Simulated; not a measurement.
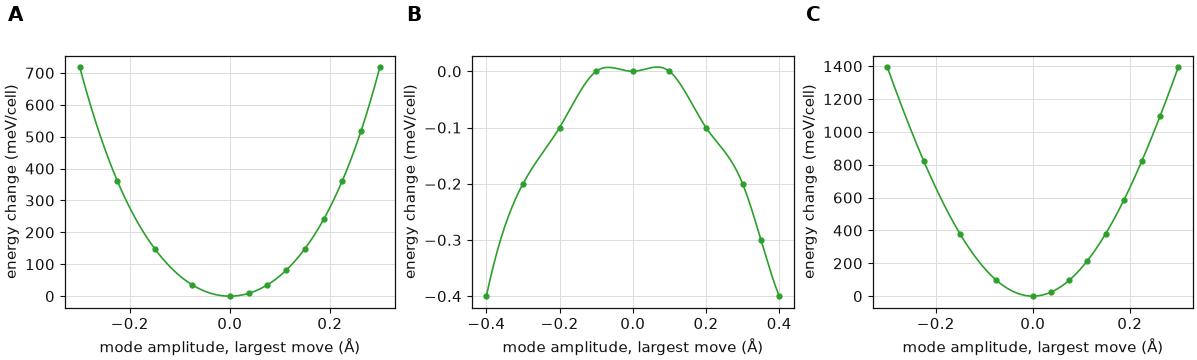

Each panel shows the energy change against mode amplitude for one of these solids: AlCu₃, Fm-3m (No. 225), 12.1 Å³/atom; AlN, F-43m (No. 216), 10.4 Å³/atom; SnSe, P4/nmm (No. 129), 50.5 Å³/atom.

How it was computed, with an electronic-structure code: a normal mode of the cell frozen into a crystal at growing amplitude, by plane-wave density functional theory with PAW datasets, free energies less that of the undisturbed cell, pressure positive in compression; scalar-relativistic. Level: r2SCAN, no spin polarisation.

Question: Match the panels to the solids.

Answer: A is AlCu₃ (energy change from 0.0 meV/cell to 718.3 meV/cell); B is SnSe (energy change from −0.4 meV/cell to 0.0 meV/cell); C is AlN (energy change from 0.0 meV/cell to 1394.8 meV/cell).

For AlN, limits of the calculation: reference crystal is not relaxed.

Run times: 24 of the runs behind this (r2SCAN single point; inputs of 2 to 8 atoms) needed 6.4 to 93 s of wall time each (median 67 s), on 1 to 2 threads of Intel Xeon at 2.5 GHz (Skylake/Cascade Lake). The hosts were shared, and the program was a development build.
